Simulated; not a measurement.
Given this structure:

```cif
data_structure
_symmetry_space_group_name_H-M 'P 1'
_symmetry_Int_Tables_number 1
_cell_length_a 3.0955
_cell_length_b 3.0955
_cell_length_c 3.0955
_cell_angle_alpha 90.000
_cell_angle_beta 90.000
_cell_angle_gamma 90.000
_cell_volume 29.66
loop_
_atom_site_label
_atom_site_type_symbol
_atom_site_fract_x
_atom_site_fract_y
_atom_site_fract_z
_atom_site_occupancy
Sb1 Sb 0.00000 0.00000 0.00000 1
```

### Summarise the structure in words.

The element is antimony. The symmetry is that of Pm-3m (No. 221), on a primitive cubic lattice. Its structure type: simple cubic (α-Po type). The cell holds one atom. The Sb atoms are each bonded to six Sb in an octahedral arrangement at 3.10 Å. The bonds build a three-dimensional framework.

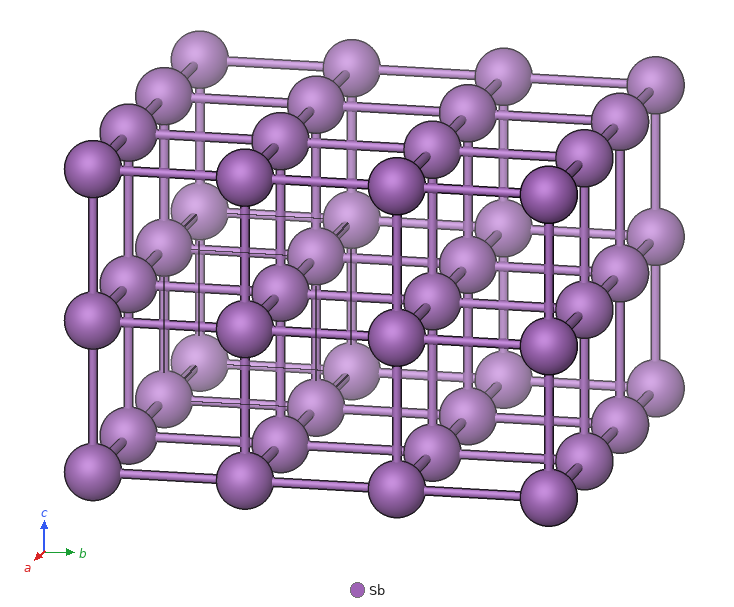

The image is a ball-and-stick drawing of a crystal, viewed slightly off an axis. Solid lines give the conventional unit cell, repeated here 3×3×2 times. Colours: antimony purple.

Origin of the cell: a structure as deposited in the Crystallography Open Database. The cell was then strained or its atoms displaced on purpose. An electronic-structure calculation with the program was run on it.

Run time: the run behind this took 1.8 s on one thread of Intel Xeon 6975P-C (Granite Rapids), with a peak memory of 0.37 GiB. Launch command: `dft run input.yaml --threads 1 --pin off --max-ram 3072MiB --backend cpu --events-out ev --progress --plain --runs-dir out`. The host was shared, and the program was a development build.
